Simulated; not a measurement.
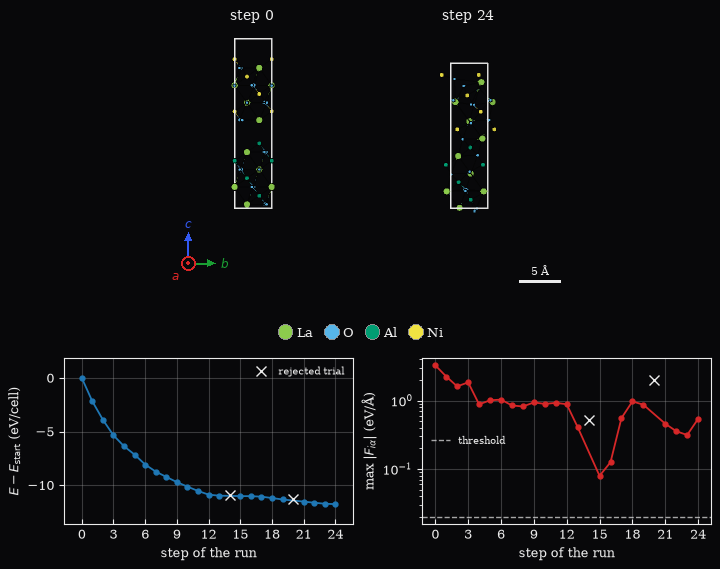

First and last geometry of a relaxation of an interface cell of composition La2AlNiO6, with the history of the run. Style: ball-and-stick. Shown: the cell of the calculation, along the a axis.

Case: film shifted by (0, 0) in the plane.

All numbers below come from DFT LDA, scalar-relativistic, plane waves, PAW.

The input:
```yaml
crystal:
  lattice:
    - [5.3018603078, 0.0, 0.0]
    - [-2.6509301539, 4.5915457138, 0.0]
    - [0.0, 0.0, 21.0037173525]
  atoms:
    - { symbol: La, position: [0.6666666667, 0.3333333333, 0.0238053099] }
    - { symbol: O, position: [0.6666666667, 0.8644168926, 0.0238053099] }
    - { symbol: O, position: [0.1355831074, 0.8022497741, 0.0238053099] }
    - { symbol: O, position: [0.1977502259, 0.3333333333, 0.0238053099] }
    - { symbol: Al, position: [0.3333333333, 0.6666666667, 0.0751233669] }
    - { symbol: La, position: [0.0, 1.0, 0.126441424] }
    - { symbol: O, position: [0.0, 0.4689164407, 0.126441424] }
    - { symbol: O, position: [0.4689164407, 1.0, 0.126441424] }
    - { symbol: O, position: [0.5310835593, 0.5310835593, 0.126441424] }
    - { symbol: Al, position: [-0.3333333333, 0.3333333333, 0.1777594811] }
    - { symbol: La, position: [0.3333333333, 0.6666666667, 0.2290775382] }
    - { symbol: O, position: [0.3333333333, 1.1977502259, 0.2290775382] }
    - { symbol: O, position: [-0.1977502259, 1.1355831074, 0.2290775382] }
    - { symbol: O, position: [-0.1355831074, 0.6666666667, 0.2290775382] }
    - { symbol: Al, position: [0.0, 1.0, 0.2803955953] }
    - { symbol: La, position: [-0.3333333333, 1.3333333333, 0.3317136523] }
    - { symbol: O, position: [-0.3333333333, 0.8022497741, 0.3317136523] }
    - { symbol: O, position: [0.1355831074, 1.3333333333, 0.3317136523] }
    - { symbol: O, position: [0.1977502259, 0.8644168926, 0.3317136523] }
    - { symbol: Al, position: [-0.6666666667, 0.6666666667, 0.3830317094] }
    - { symbol: O, position: [-0.6666666667, 0.6666666667, 0.5201502943] }
    - { symbol: La, position: [-0.2054079891, 0.6663399186, 0.5202762059] }
    - { symbol: O, position: [-0.7439379448, 1.1278099629, 0.5202762059] }
    - { symbol: O, position: [-0.205081241, 1.205081241, 0.5204021176] }
    - { symbol: Ni, position: [-0.538755639, 0.9995399902, 0.5716003382] }
    - { symbol: O, position: [-0.8724300369, 0.7939987395, 0.6227985589] }
    - { symbol: La, position: [-0.8721032888, 1.3327400619, 0.6229244706] }
    - { symbol: O, position: [-0.3335733331, 0.8712700176, 0.6229244706] }
    - { symbol: O, position: [-0.4108446112, 1.3324133138, 0.6230503822] }
    - { symbol: Ni, position: [-1.2053033605, 0.6660877117, 0.6742486029] }
    - { symbol: O, position: [-0.9997621097, 0.9997621097, 0.7254468235] }
    - { symbol: La, position: [-0.5385034321, 0.9994353616, 0.7255727352] }
    - { symbol: O, position: [-1.0770333878, 1.4609054059, 0.7255727352] }
    - { symbol: O, position: [-0.538176684, 1.538176684, 0.7256986468] }
    - { symbol: Ni, position: [-0.871851082, 1.3326354332, 0.7768968675] }
    - { symbol: O, position: [-1.2055254799, 1.1270941825, 0.8280950881] }
    - { symbol: La, position: [-1.2051987318, 1.6658355049, 0.8282209998] }
    - { symbol: O, position: [-0.6666687761, 1.2043654606, 0.8282209998] }
    - { symbol: O, position: [-0.7439400542, 1.6655087568, 0.8283469114] }
    - { symbol: Ni, position: [-1.5383988035, 0.9991831547, 0.8795451321] }
basis:
  ecutwfc: 420
kpoints:
  mp_grid: { grid: [9, 9, 2] }
hamiltonian:
  xc: lda
scf:
  occupations: { method: gaussian, width: 0.1 }
output:
  forces: true
  stress: true
  eigenvalues: true
  populations: true
relax:
  adjacent_minimum: "off"
  f_tol: 0.02
  max_steps: 70
  cell: { fix: [a, b, gamma, alpha, beta], stress_tol: 0.15 }
```

Run as
```bash
dft run input.yaml --threads 8 --pin off --max-ram 20480MiB --backend cpu --events-out ev --progress --plain --runs-dir out
```

**What do the curves and the structures tell?**

The run was cut off at its time limit before the relaxation converged, so the last structure is only a point on the way. Over 22 accepted moves (24 points after the start) the energy falls by 11.767 eV per cell of the calculation. Largest force component: 3.3 eV/Å at the start, 0.54 eV/Å at the end. The pressure goes from −5.78 to 1.81 GPa. The line search rejected the trial steps at points 14, 20 of the run, counted from 0. The largest move relative to the cell is that of Ni40, 1.37 Å in a general direction near [0 −3 1]. Largest moves by element: Ni 1.37 Å, O 1.22 Å, La 1.13 Å, Al 0.91 Å. The drawn cell changes as follows: a = b unchanged at 5.302 Å, c 21.004 → 17.954 Å (−14.5 %); the volume changes by −14.5 %. Some distances before and after: O18–La22 5.007 → 2.880 Å, O4–La37 5.138 → 3.072 Å, La1–O36 4.392 → 2.365 Å, Al15–La22 5.270 → 3.244 Å. New near contacts form: Al20–O21 (2.88 → 1.89 Å), Al20–O23 (3.93 → 1.94 Å), Al20–O24 (3.93 → 1.92 Å), La16–O21 (5.00 → 2.98 Å). Near contacts open: Ni35–O36 (1.88 → 3.06 Å), O38–Ni40 (1.88 → 3.40 Å). Among the angles between lasting bonds that change: Ni35–O39–Ni40 167.5° → 112.1°, La32–O39–Ni40 89.2° → 128.8°, La37–O39–La37 179.9° → 144.8°.

Timing: the LDA cell relaxation behind this (40 atoms in its input) was stopped at its time limit after 53 min of wall time on 8 threads of AMD EPYC 9R45 (Zen 5), with a peak memory of 8.5 GiB. The host was shared with other jobs. The program was a development build.
